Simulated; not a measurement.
**SiC: 8 runs along one coordinate**

System: SiC (P2₁, 4 atoms in the cell).
Method: DFT PBE, scalar-relativistic, plane waves, PAW, no spin polarisation.

The 8 runs differ only in the geometry, by a shift of atoms along one path in a fixed cell. The shift s is measured from run 5: Si1 moves along the Cartesian direction (0.71, 0.71, 0.00), and Si2, C3 and C4 with it in fixed proportion. The structure derives from an entry of the Crystallography Open Database.

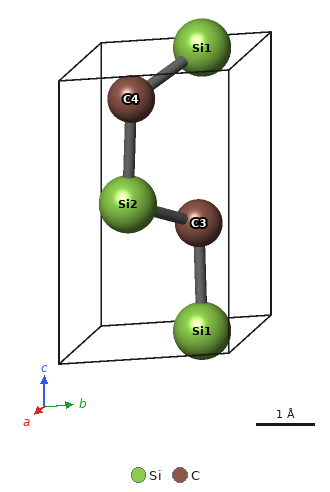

Figure 1. The structure of run 5 (ball-and-stick view of the cell of the calculation, seen slightly off an axis; atoms are numbered from 1 in the order of the input). An atom can appear more than once, as a periodic image.

### Input of run 5
```yaml
crystal:
  lattice:
    - [3.0917664073, 0.0, 0.0]
    - [-1.5458832036, 2.6775482513, 0.0]
    - [0.0, 0.0, 5.0740211774]
  atoms:
    - { symbol: Si, position: [0.3549783399, 0.6825119112, 0.0045635313] }
    - { symbol: Si, position: [0.6450216601, 0.3174880888, 0.5045635313] }
    - { symbol: C, position: [0.3135817036, 0.6522074702, 0.3804364687] }
    - { symbol: C, position: [0.6864182964, 0.3477925298, 0.8804364687] }
basis:
  ecutwfc: 420
kpoints:
  mp_grid: { grid: [12, 12, 6] }
hamiltonian:
  xc: pbe
scf:
  occupations: { method: gaussian, width: 0.05 }
output:
  forces: true
  stress: true
  eigenvalues: true
```

Command:
```bash
dft run input.yaml --threads 2 --pin off --max-ram 5120MiB --backend cpu --events-out ev --progress --plain --runs-dir out
```

Run 4 differs from it as follows:
```diff
-    - { symbol: Si, position: [0.3549783399, 0.6825119112, 0.0045635313] }
-    - { symbol: Si, position: [0.6450216601, 0.3174880888, 0.5045635313] }
-    - { symbol: C, position: [0.3135817036, 0.6522074702, 0.3804364687] }
-    - { symbol: C, position: [0.6864182964, 0.3477925298, 0.8804364687] }
+    - { symbol: Si, position: [0.3441558366, 0.6745892889, 0.0045635313] }
+    - { symbol: Si, position: [0.6558441634, 0.3254107111, 0.5045635313] }
+    - { symbol: C, position: [0.3234575185, 0.6594370684, 0.3804364687] }
+    - { symbol: C, position: [0.6765424815, 0.3405629316, 0.8804364687] }
```

### Results, with one run withheld

| run | shift s of Si1 (Å) | free energy per atom, from the lowest run given (meV) | pressure (GPa) | gap on the mesh (eV) | force along the path (eV/Å) |
| --- | --- | --- | --- | --- | --- |
| 1 | −0.1800 | 31.68 | −0.37 | 2.01 | 2.266 |
| 2 | −0.1500 | 16.84 | −0.20 | 2.09 | 1.692 |
| 3 | −0.0900 | 0.00 | 0.01 | 2.25 | 0.557 |
| 4 | −0.0300 | ? | ? | ? | ? |
| 5 | 0.0000 | 6.15 | −0.07 | 2.19 | −1.094 |
| 6 | 0.0300 | 16.38 | −0.21 | 2.13 | −1.633 |
| 7 | 0.0450 | 23.01 | −0.29 | 2.10 | −1.900 |
| 8 | 0.0600 | 30.64 | −0.39 | 2.08 | −2.167 |

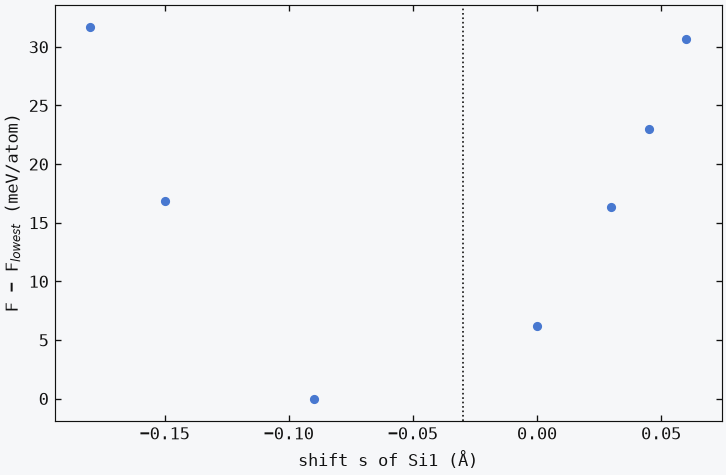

Figure 2. Free energy per atom of the runs given; the dotted line marks run 4.

What should run 4 give?

A cubic polynomial in the coordinate, fitted to the 7 runs given, misses them by under 0.01 meV per atom. With x = s + 0.0407, it reads F = −1.2375 + 88.597 x + 2292.4 x² − 286.82 x³ (meV per atom). At run 4 it gives −0.03 meV per atom, and the run itself gives −0.02. The slope of the fit gives a force −dF/ds of −0.550 eV/Å along the path (summed over the atoms that move), and the printed forces give −0.550 eV/Å. The fit has its minimum at s = −0.0600 Å. The gap on the mesh lies between 2.01 eV (run 1) and 2.25 eV (run 4); run 4 has 2.25 eV. These are gaps of this functional on this mesh, which can miss the band edges; they aren't the measured gap.

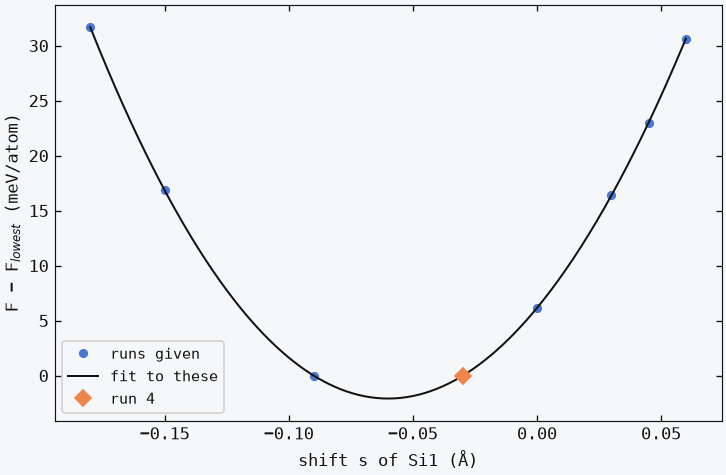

Figure 3. The fit and the withheld run.

### Output, shortened to warnings, some set-up lines, iterations and results (run 4)
```
Basis set: ecut = 420 eV, 809 PW (Γ), exchange–correlation on 48×48×72 points (8 copies of the dense FFT grid, shifted against one another)
Symmetry: 2 space group operations
k-points: 296 of 864 (time reversal used)
Initial density: superposition of atomic densities (neutral atoms: chi_scale 0, normalization atom), corrected by the library's trained network
[...]
SCF iter   1: F=—  HF=-1774.300995 eV  |F-HF|=—  |Δ(HF+E_count)|=         —  Δρ=2.66e-3  dr2=3.18e-3  ethr=1.77e-3  ⟨swp⟩=5.1  Hψ=23220  notcnv=0
SCF iter   2: F=—  HF=-1774.300796 eV  |F-HF|=—  |Δ(HF+E_count)|=   1.99e-4  Δρ=9.47e-4  dr2=2.38e-4  ethr=1.99e-5  ⟨swp⟩=2.3  Hψ=8427  notcnv=0
SCF iter   3: F=—  HF=-1774.300813 eV  |F-HF|=—  |Δ(HF+E_count)|=   1.69e-5  Δρ=4.02e-4  dr2=2.75e-5  ethr=1.48e-6  ⟨swp⟩=2.0  Hψ=5369  notcnv=0
SCF iter   4: F=—  HF=-1774.300808 eV  |F-HF|=—  |Δ(HF+E_count)|=   5.45e-6  Δρ=6.84e-5  dr2=8.83e-7  ethr=1.72e-7  ⟨swp⟩=2.5  Hψ=5930  notcnv=0
SCF iter   5: F=-1774.300809 eV  HF=-1774.300809 eV  |F-HF|=1.32e-8  |Δ(HF+E_count)|=   1.55e-6  Δρ=5.51e-6  dr2=4.93e-9  ethr=5.52e-9  ⟨swp⟩=2.0  Hψ=5804  notcnv=0
SCF iter   6: F=-1774.300809 eV  HF=-1774.300809 eV  |F-HF|=2.14e-10  |Δ(HF+E_count)|=   1.45e-8  Δρ=8.64e-7  dr2=1.90e-10  ethr=3.08e-11  ⟨swp⟩=1.8  Hψ=11374  notcnv=0
SCF 1 converged in 6 iterations: F = -1774.300809 eV  dr2 = 1.90e-10
SCF converged after 6 iterations
Free energy (F): -1774.300809 eV
Harris-Foulkes:  -1774.300809 eV  (|F-HF|=2.14e-10)
Internal energy: -1774.300809 eV  (E = F + TS)
E sigma→0 (E₀):  -1774.300809 eV
Fermi energy:    10.614854 eV
--- Per-component energies (eV) ---
  E_band       = 55.120481
  E_kinetic    = 269.957682
  E_local      = -212.297957  (includes V_loc(G=0)·N_el)
  E_nonlocal   = 103.279221
  E_hartree    = 65.293649
  E_xc         = -210.542583
  E_vxc        = -218.138683  (∫ρ·V_xc dr)
  E_paw        = -1224.021566  (= ΣΔE_a)
  E_vpaw       = -18.267009  (= ΣTr[D̂ρ^β])
  E_aug_tail   = 0.000025  (compensation charges beyond the density's cutoff)
  E_ewald      = -565.969281
  E_smearing   = -0.000000  (= −TS)
  E_closure    = 0.000000  (closes the sum)
  Σ components = -1774.300809   (vs F -1774.300809, Δ=0.00e0)
--- Forces (eV/Å), atoms counted from 1 ---
  atom   1  Si    -0.14121513    -0.14425607     0.00734708
  atom   2  Si     0.14121513     0.14425607     0.00734708
  atom   3  C      0.05712761     0.05650842    -0.00734758
  atom   4  C     -0.05712761    -0.05650842    -0.00734758
  max |Σ_I F_I| component: 9.89e-7 eV/Å
--- Stress (GPa, compression-positive) ---
        0.164735       0.103038       0.000000
        0.103039      -0.135206       0.000000
        0.000000       0.000000      -0.002723
  P = ⅓ Tr σ = 0.0089 GPa (0.089 kbar)
```

Timing: 8 timed runs behind this (PBE single point; inputs of 4 atoms) took 3.4 to 3.5 s of wall time each (median 3.4 s), on 2 threads of Intel Xeon 6975P-C (Granite Rapids). The hosts were shared, so the times are rough. The program was a development build.
